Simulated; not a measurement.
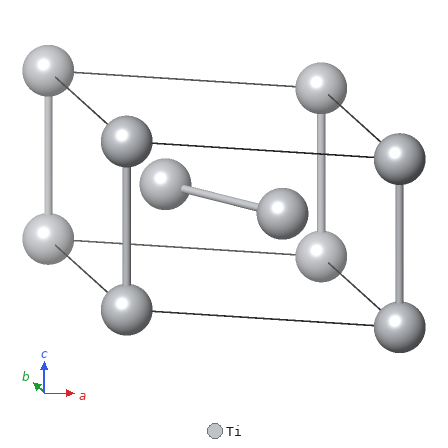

System: Ti, space group P6/mmm (No. 191). The picture shows the cell.

Structure:
```xyz
3
Lattice="4.5153 0.0000 0.0000 -2.2576 3.9104 0.0000 0.0000 0.0000 2.7988" Properties=species:S:1:pos:R:3 pbc="T T T"
Ti    0.0000    0.0000    0.0000
Ti    0.0000    2.6069    1.3994
Ti    2.2576    1.3035    1.3994
```

Calculation: deformation of a crystal at fixed volume, lengths along the axis scaled against those across it, fractional coordinates fixed, by plane-wave density functional theory with PAW datasets, free energies less that of the undisturbed cell, pressure positive in compression; scalar-relativistic. Level: PBEsol, no spin polarisation.

| setting | value |
| --- | --- |
| wave cutoff | 420 eV |
| k mesh | 12×12×18 |
| occupations | Gaussian |
| smearing width | 0.15 eV |
| k shift | (0, 0, 0) (mesh steps) |
| start | relaxed |
| path | axial |
| axis direction | (0, 0, 1) (Cartesian unit vector) |

Predict the energy change and pressure against relative axial ratio. The relative axial ratio takes the values 0.80, 0.85, 0.92, 0.96, 1.00, 1.05, 1.10, 1.20, 1.30.

The energy change is 132 meV/atom at relative axial ratio 0.80 and 299 meV/atom at 1.30; the lowest computed point is at relative axial ratio 1.00 (0 meV/atom). The pressure goes from 0.656 GPa at relative axial ratio 0.80 to 0.642 GPa at 1.30, not monotonically, with a low of −0.143 GPa at 1.05, and changes sign near 1.00 and 1.12.

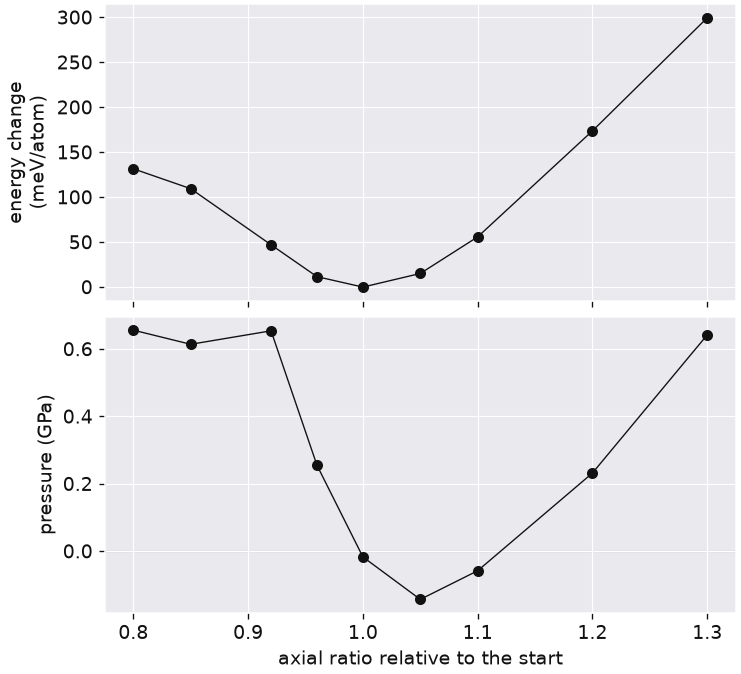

Limits of the calculation: the atomic fractions, and in a volume scan the shape, are frozen while scaling, which makes layered, chain and framework solids too stiff.

Cost: 9 of the runs behind this (PBEsol single point; inputs of 3 atoms) took 6 to 10 s of wall time each (median 7.3 s), on one thread of Intel Xeon Platinum 8488C (Sapphire Rapids). Launch command: `dft run input.yaml --threads 1 --pin off --max-ram 2560MiB --backend cpu --events-out ev --progress --plain --runs-dir out`. The hosts were shared with other jobs. The program was a development build.
